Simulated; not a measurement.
Phonon calculation of SiC2N4 (part 1 of 2)

System: SiC2N4 (Pn-3m, 14 atoms in the cell).
Method: DFT LDA, scalar-relativistic, plane waves, PAW, no spin polarisation.

The structure derives from an entry of the Crystallography Open Database. It belongs to a series of runs on one base structure; here: phonon dispersion, density of states and thermodynamics.

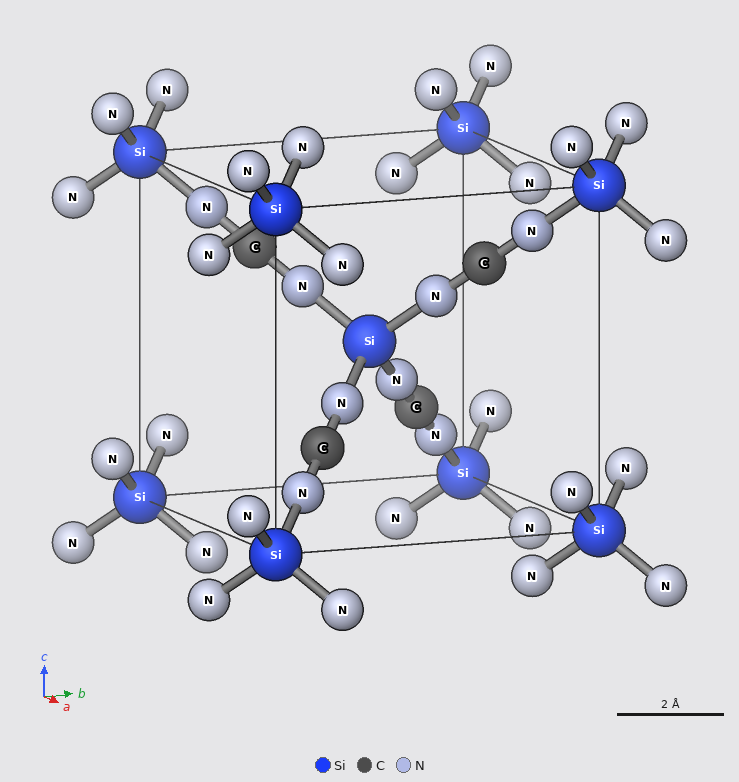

Figure 1. The structure as given in the input (ball-and-stick view of the cell of the calculation, seen slightly off an axis; neighbours outside the cell are drawn fainter). An atom can appear more than once, as a periodic image.

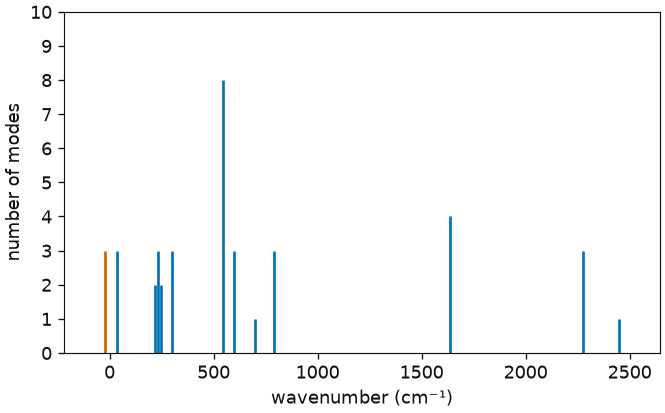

Figure 2. Optical phonons at the zone centre (no LO–TO term); neighbouring modes closer than 11 cm⁻¹ are counted in one stick, and imaginary ones are drawn at negative wavenumbers. 39 modes from 23i to 2449 cm⁻¹, 3 imaginary beyond 8i (23i, 23i, 23i cm⁻¹): the structure is unstable at the zone centre.

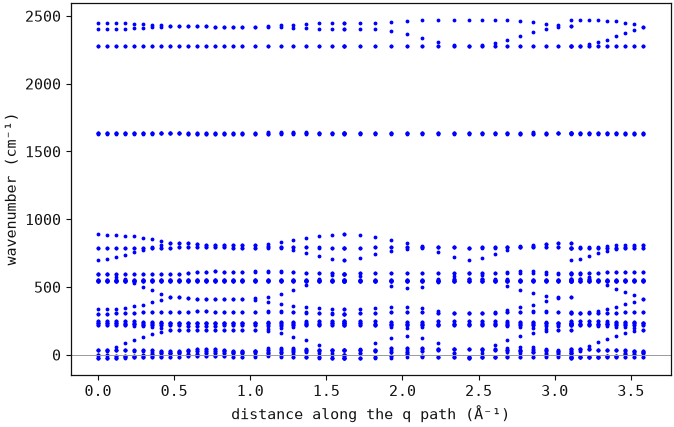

Figure 3. Phonon frequencies along the path of the input (imaginary ones negative). The highest is 2468 cm⁻¹; the lowest is 23i cm⁻¹, so the structure is dynamically unstable.

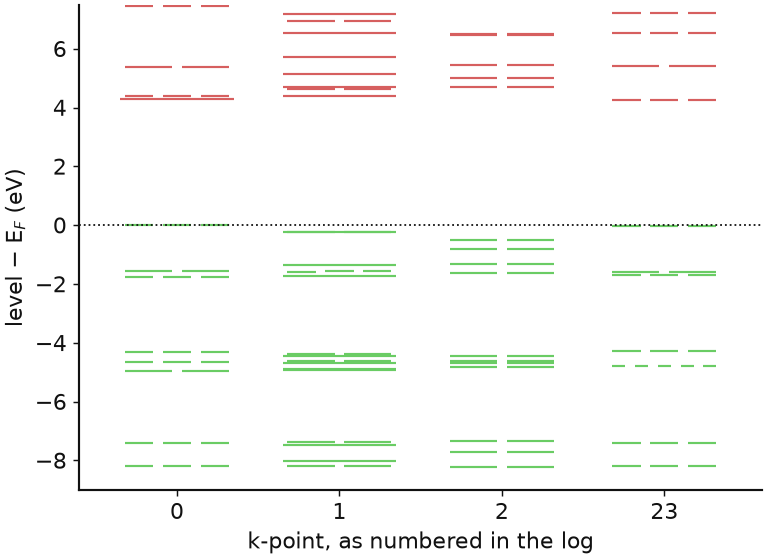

Figure 4. Kohn–Sham levels near the Fermi level (dotted) at the few k-points that the log prints; levels within 0.02 eV of each other stand side by side. Among these points the highest filled and lowest empty levels are 4.26 eV apart; the gap on the full mesh, 4.22 eV, has an edge at a point that isn't printed.

The input that produced these results follows, with the program's output.

**Input**
```yaml
crystal:
  lattice:
    - [6.6305330479, 0.0, 0.0]
    - [0.0, 6.6305330479, 0.0]
    - [0.0, 0.0, 6.6305330479]
  atoms:
    - { symbol: Si, position: [0.0, 0.0, 0.0] }
    - { symbol: Si, position: [0.5, 0.5, 0.5] }
    - { symbol: C, position: [0.75, 0.75, 0.75] }
    - { symbol: C, position: [0.75, 0.25, 0.25] }
    - { symbol: C, position: [0.25, 0.25, 0.75] }
    - { symbol: C, position: [0.25, 0.75, 0.25] }
    - { symbol: "N", position: [0.8545680737, 0.8545680737, 0.8545680737] }
    - { symbol: "N", position: [0.6454319263, 0.3545680737, 0.3545680737] }
    - { symbol: "N", position: [0.1454319263, 0.1454319263, 0.8545680737] }
    - { symbol: "N", position: [0.3545680737, 0.6454319263, 0.3545680737] }
    - { symbol: "N", position: [0.8545680737, 0.1454319263, 0.1454319263] }
    - { symbol: "N", position: [0.6454319263, 0.6454319263, 0.6454319263] }
    - { symbol: "N", position: [0.1454319263, 0.8545680737, 0.1454319263] }
    - { symbol: "N", position: [0.3545680737, 0.3545680737, 0.6454319263] }
basis:
  ecutwfc: 420
kpoints:
  mp_grid: { grid: [4, 4, 4] }
hamiltonian:
  xc: lda
scf:
  occupations: { method: fixed }
output:
  eigenvalues: true
phonons:
  method: dfpt
  dielectric: true
  rigid_motions: translations
  qmesh: [2, 2, 2]
  temperatures: { t_max: 1000, t_step: 100 }
  qpath:
    path:
      - [[0.0, 0.0, 0.0], [0.0, 0.5, 0.0], [0.5, 0.5, 0.0], [0.0, 0.0, 0.0], [0.5, 0.5, 0.5], [0.0, 0.5, 0.0]]
      - [[0.5, 0.5, 0.5], [0.5, 0.5, 0.0]]
    npoints: 8
```

Run as:
```bash
dft run input.yaml --threads 4 --pin off --max-ram 12288MiB --backend cpu --events-out ev --progress --plain --runs-dir out
```

**Log**
```
Warning: phonons: the dynamical matrix that this run interpolates holds no multipole term above the dipole-dipole one, and a site of this crystal is no centre of inversion, so its interpolated transverse optical and acoustic branches and sound speeds can stay off near Gamma, and the density of states and the thermodynamics with them. What a run solves at a wave vector of phonons.qpoints, Gamma apart, where the deck admits one, is free of this, and under fd what a larger phonons.supercell samples
Engine: dft, x86_64-unknown-linux-gnu
Pseudopotentials: kind: paw
Pseudopotential: Si, paw, valence charge 4, recommended cutoff 420 eV (normal), Si.paw
Pseudopotential: C, paw, valence charge 4, recommended cutoff 420 eV (normal), C.paw
Pseudopotential: N, paw, valence charge 5, recommended cutoff 420 eV (normal), N.paw
Functional definition: SPW92
  exchange = slater_x
  correlation = pw_c
Crystal: 14 atoms, lattice volume = 291.505 Å³
Basis set: ecut = 420 eV, 5695 PW (Γ), exchange–correlation on 96×96×96 points (8 copies of the dense FFT grid, shifted against one another)
Bands: 46, of which v1, the nominal top of the filled ones, is band 32 counted from 1 (31 counted from 0)
Symmetry: 48 space group operations
k-points: 24 of 64 (irreducible under 2 space group operations, time reversal used)
Non-local potential: Si, projectors of the file, l = 0: 2, l = 1: 2, l = 2: 2
Non-local potential: C, projectors of the file, l = 0: 2, l = 1: 2, l = 2: 1
Non-local potential: N, projectors of the file, l = 0: 2, l = 1: 2, l = 2: 1
PAW form: soft (Blöchl's): semilocal exchange-correlation on the pseudo side does not see the compensation charge
PAW frozen core: Si, regenerated for the run's functional, and the local potential with it (the file was generated under x = pbe(κ = 0.804, μ = 0.2195149727645171), c = pbe(β = 0.06672455060314922))
PAW frozen core: C, regenerated for the run's functional, and the local potential with it (the file was generated under x = pbe(κ = 0.804, μ = 0.2195149727645171), c = pbe(β = 0.06672455060314922))
PAW frozen core: N, regenerated for the run's functional, and the local potential with it (the file was generated under x = pbe(κ = 0.804, μ = 0.2195149727645171), c = pbe(β = 0.06672455060314922))
PAW one-centre angular grid: Si, 110 points (default); XC on 64 Gauss nodes
PAW one-centre angular grid: C, 110 points (default); XC on 64 Gauss nodes
PAW one-centre angular grid: N, 110 points (default); XC on 64 Gauss nodes
Initial density: superposition of atomic densities (neutral atoms: chi_scale 0, normalization atom), corrected by the library's trained network
Initial wavefunctions: pseudopotential atomic-orbital guess
Functional: x = slater, c = lda
SCF iter   1: F=—  HF=-5182.276321 eV  |F-HF|=—  |Δ(HF+E_count)|=         —  Δρ=7.53e-3  dr2=1.45e-1  ethr=1.77e-3  ⟨swp⟩=5.2  Hψ=4945  notcnv=0  defer=257
preconditioner: auto → Resta (q_TF=auto, 2.119 Å⁻¹)  ε∞=2.5  [insulator: Δε(μ)=4.108 eV  Ē_g=14.103 eV  n_scr=56 (ndim 8)  ℏωp=17.4 eV  f_vac=0.391  ε∞_Penn≈2.5  vacuum switching on, ρ_ref=1.4e-2 e/Å³]
SCF iter   2: F=—  HF=-5182.253003 eV  |F-HF|=—  |Δ(HF+E_count)|=   2.33e-2  Δρ=3.23e-3  dr2=1.89e-2  ethr=2.27e-4  ⟨swp⟩=2.0  Hψ=1884  notcnv=0  defer=280
SCF iter   3: F=—  HF=-5182.251989 eV  |F-HF|=—  |Δ(HF+E_count)|=   1.01e-3  Δρ=1.46e-3  dr2=5.02e-3  ethr=2.96e-5  ⟨swp⟩=2.5  Hψ=1741  notcnv=0  defer=284
SCF iter   4: F=—  HF=-5182.251311 eV  |F-HF|=—  |Δ(HF+E_count)|=   6.78e-4  Δρ=3.51e-4  dr2=3.11e-4  ethr=7.84e-6  ⟨swp⟩=3.0  Hψ=1725  notcnv=0  defer=278
SCF iter   5: F=—  HF=-5182.251315 eV  |F-HF|=—  |Δ(HF+E_count)|=   4.38e-6  Δρ=7.49e-5  dr2=1.87e-5  ethr=4.86e-7  ⟨swp⟩=2.0  Hψ=1424  notcnv=0  defer=276
SCF iter   6: F=—  HF=-5182.251316 eV  |F-HF|=—  |Δ(HF+E_count)|=   7.97e-7  Δρ=1.22e-5  dr2=5.55e-7  ethr=2.92e-8  ⟨swp⟩=3.0  Hψ=1859  notcnv=0  defer=211
SCF iter   7: F=—  HF=-5182.251246 eV  |F-HF|=—  |Δ(HF+E_count)|=   7.06e-5  Δρ=1.77e-6  dr2=8.54e-9  ethr=8.68e-10  ⟨swp⟩=2.0  Hψ=1466  notcnv=0  defer=205
SCF iter   8: F=-5182.251246 eV  HF=-5182.251246 eV  |F-HF|=6.55e-11  |Δ(HF+E_count)|=   3.51e-9  Δρ=2.12e-7  dr2=9.56e-11  ethr=1.00e-12  ⟨swp⟩=18.5  Hψ=9936  notcnv=0
SCF 1 converged in 8 iterations: F = -5182.251246 eV  dr2 = 9.56e-11
  greatest PAW one-centre occupation: 0.797 electrons in one spin orbital (limit 2), on the N atom at site 13 (counted from 0), in its partial waves of l = 0
DFPT response loops at Γ: preconditioner auto → none (the input reference at scf.mixing.eps_inf says where Resta's filter doesn't serve); β = 0.50; Broyden in place of MSR1
NSCF: frozen V_eff on 10 k-points
NSCF: frozen V_eff on 72 k-points
DFPT response loops at q = (0, 0, -0.5) (fractional): mixed as the last ones told, above
NSCF: frozen V_eff on 72 k-points
DFPT response loops at q = (0, -0.5, -0.5) (fractional): mixed as the last ones told, above
NSCF: frozen V_eff on 48 k-points
DFPT response loops at q = (-0.5, -0.5, -0.5) (fractional): mixed as the last ones told, above
SCF converged after 8 iterations
Free energy (F): -5182.251246 eV
Harris-Foulkes:  -5182.251246 eV  (|F-HF|=6.55e-11)
Internal energy: -5182.251246 eV  (E = F + TS)
E sigma→0 (E₀):  -5182.251246 eV
Fermi energy:    -0.959190 eV
--- Per-component energies (eV) ---
  E_band       = -562.141729
  E_kinetic    = 1504.867386
  E_local      = -5012.423138  (includes V_loc(G=0)·N_el)
  E_nonlocal   = 550.034184
  E_hartree    = 1761.335130
  E_xc         = -760.411885
  E_vxc        = -919.129131  (∫ρ·V_xc dr)
  E_paw        = -2294.538687  (= ΣΔE_a)
  E_vpaw       = -208.162224  (= ΣTr[D̂ρ^β])
  E_aug_tail   = 0.000843  (compensation charges beyond the density's cutoff)
  E_ewald      = -932.175423
  E_core_change = 1.060344  (= ΣΔE_core)
  E_smearing   = -0.000000  (= −TS)
  E_closure    = 0.000000  (closes the sum)
  Σ components = -5182.251246   (vs F -5182.251246, Δ=0.00e0)
--- Band table (eV; the first three rows and the last of 24) ---
  k-point 0: bands = ["-19.0898", "-18.6646", "-18.6646", "-18.6646", "-17.7164", "-16.9344", "-16.9344", "-16.9344", "-12.6203", "-11.5383", "-9.1436", "-9.1436", "-9.1436", "-8.3494", "-8.3494", "-8.3494", "-5.9247", "-5.9247", "-5.5979", "-5.5979", "-5.5979", "-5.2806", "-5.2806", "-5.2806", "-2.7225", "-2.7225", "-2.7225", "-2.5322", "-2.5322", "-0.9592", "-0.9592", "-0.9592", "3.3438", "3.4216", "3.4216", "3.4216", "4.4343", "4.4343", "6.4860", "6.4860", "6.4860", "6.5472", "6.5472", "6.5472", "7.0267", "7.0267"]
  k-point 1: bands = ["-19.0450", "-18.7561", "-18.6645", "-18.6645", "-17.5792", "-17.0393", "-16.9345", "-16.9345", "-12.4775", "-11.7250", "-9.1555", "-9.1555", "-8.9904", "-8.4398", "-8.3288", "-8.3288", "-5.8868", "-5.8498", "-5.6562", "-5.5920", "-5.5920", "-5.4025", "-5.3359", "-5.3359", "-2.6815", "-2.5448", "-2.5329", "-2.5329", "-2.3016", "-1.2074", "-1.1741", "-1.1741", "3.4174", "3.6887", "3.6887", "3.7322", "4.1970", "4.7563", "5.5741", "5.9767", "5.9767", "6.2329", "6.8463", "6.8463", "7.1476", "7.5495"]
  k-point 2: bands = ["-18.9203", "-18.9203", "-18.6644", "-18.6644", "-17.2966", "-17.2966", "-16.9346", "-16.9346", "-12.1207", "-12.1207", "-9.1670", "-9.1670", "-8.6864", "-8.6864", "-8.3083", "-8.3083", "-5.7820", "-5.7820", "-5.6481", "-5.6481", "-5.5828", "-5.5828", "-5.3924", "-5.3924", "-2.5991", "-2.5991", "-2.2720", "-2.2720", "-1.7631", "-1.7631", "-1.4585", "-1.4585", "3.7447", "3.7447", "4.0379", "4.0379", "4.4965", "4.4965", "5.4975", "5.4975", "5.5254", "5.5254", "7.1097", "7.1097", "7.5113", "7.5113"]
```

Time and hardware: the LDA phonon run behind this took 11 min of wall time on 4 threads of Intel Xeon at 2.5 GHz (Skylake/Cascade Lake), with a peak memory of 1.7 GiB. The host was shared, so the time is rough. The program was a development build.
